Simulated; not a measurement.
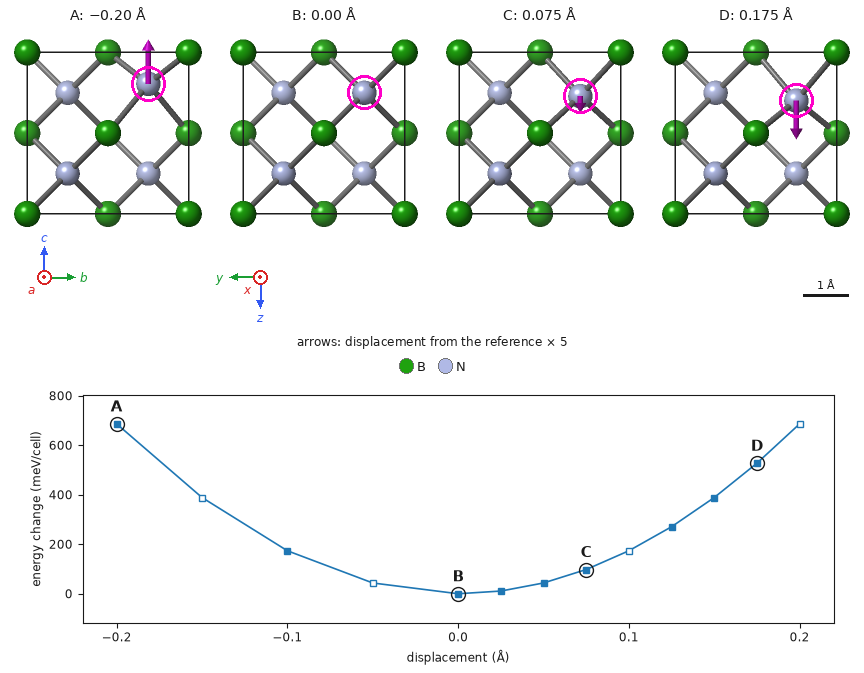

A scan of crystalline BN (F-43m): an N atom (one in each cell of 8 atoms) is moved along Cartesian [0 0 1], all else fixed. The lettered frames are marked on the plot. Hollow markers are points alike by symmetry, not computed again. The picture is a ball-and-stick view of the cell of the calculation, seen along the a axis. The ringed atoms are those of the scanned coordinate. Purple arrows: displacements from the reference.

Level of theory: DFT PBE, scalar-relativistic, plane waves, PAW. Set-up: plane-wave cutoff 420 eV; k-point mesh 6 × 6 × 6; occupations gaussian; smearing width 0.05 eV; no spin polarisation. Energies (free energies at the smearing named) are counted from the cell as listed in its source, which wasn't relaxed.

> Read off the main features of the energy profile.

The lowest computed point lies at the displacement 0.00 Å (0 meV/cell). The curvature at zero is about 35 eV/Å². The well is symmetric. At the highest point the shortest interatomic distance is 1.46 Å, against 1.57 Å in the reference. The distortion takes the space group from F-43m to Cmm2.

The computed points:

| displacement (Å) | energy change (meV/cell) |
| --- | --- |
| −0.200 | 686 |
| −0.150 | 389 |
| −0.100 | 174 |
| −0.050 | 44 |
| 0.000 | 0 |
| 0.025 | 11 |
| 0.050 | 44 |
| 0.075 | 98 |
| 0.100 | 174 |
| 0.125 | 271 |
| 0.150 | 389 |
| 0.175 | 527 |
| 0.200 | 686 |

Points that are alike by symmetry were computed once.

Cost: 9 of the runs behind this (PBE single point; inputs of 8 atoms) needed 2.2 to 3.3 s of wall time each (median 2.5 s), on 1 to 2 threads of Intel Xeon Platinum 8259CL (Skylake/Cascade Lake). Launch command of the longest: `dft run input.yaml --threads 2 --pin off --max-ram 5120MiB --backend cpu --events-out ev --progress --plain --runs-dir out`. The hosts were shared, and the program was a development build.
